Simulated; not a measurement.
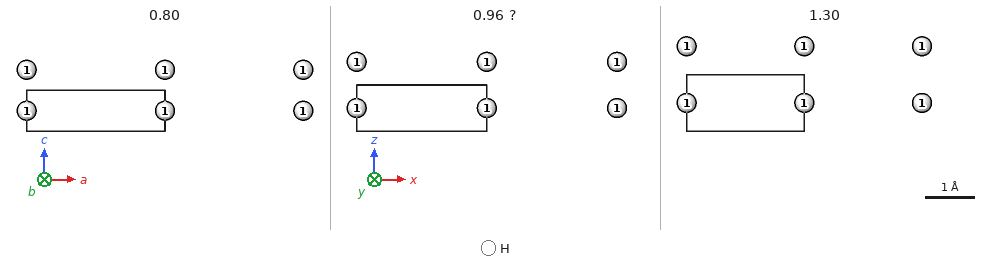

A scan of crystalline H (P4/mmm): the ratio of the cell's length along z to its lengths across, counted as 1 for the reference, is changed at fixed volume (a c/a path), with the atoms kept at their fractional coordinates. x, y and z are the Cartesian axes of the input. A ball-and-stick model of the cell of the calculation, repeated 1 × 1 × 1 with one cell outlined, repeated 2 × 2 × 2 with one cell outlined, seen along the b axis.

Computed with DFT PBEsol, scalar-relativistic, plane waves, PAW. (plane-wave cutoff 420 eV; k-point mesh 12 × 12 × 30; occupations gaussian; smearing width 0.05 eV; no spin polarisation). Energies (free energies at the smearing named) are counted from the cell as listed in its source, which wasn't relaxed.

```json
{"axial ratio over its reference value": "0.80", "energy change (meV/atom)": "189.4"}
{"axial ratio over its reference value": "0.85", "energy change (meV/atom)": "98.4"}
{"axial ratio over its reference value": "0.92", "energy change (meV/atom)": "25.8"}
{"axial ratio over its reference value": "0.96", "energy change (meV/atom)": "?"}
{"axial ratio over its reference value": "1.00", "energy change (meV/atom)": "0.0"}
{"axial ratio over its reference value": "1.05", "energy change (meV/atom)": "4.3"}
{"axial ratio over its reference value": "1.10", "energy change (meV/atom)": "19.7"}
{"axial ratio over its reference value": "1.20", "energy change (meV/atom)": "75.2"}
{"axial ratio over its reference value": "1.30", "energy change (meV/atom)": "155.6"}
```

### Estimate the missing energy from the other rows, and compare with the calculation.

A straight line between the two neighbours gives 12.9 meV/atom. A cubic through the four nearest rows (0.85, 0.92, 1.00, 1.05) gives, with Lagrange weights, (−0.0686)(98.4) + (0.5440)(25.8) + (0.6600)(0.0) + (−0.1354)(4.3) = 6.7 meV/atom. The calculation gives 6.6 meV/atom, so the cubic is 0.1 meV/atom too high and the straight line 6.3 meV/atom too high, as the curve bends upwards here.

The whole profile:

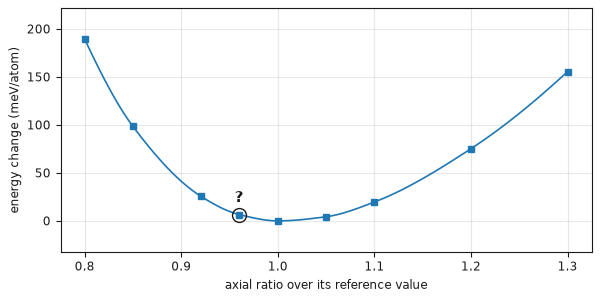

Cost: 9 of the runs behind this (PBEsol single point) took 0.93 to 1.1 s of wall time each (median 1 s), on one thread (processor not recorded). The program was a development build.
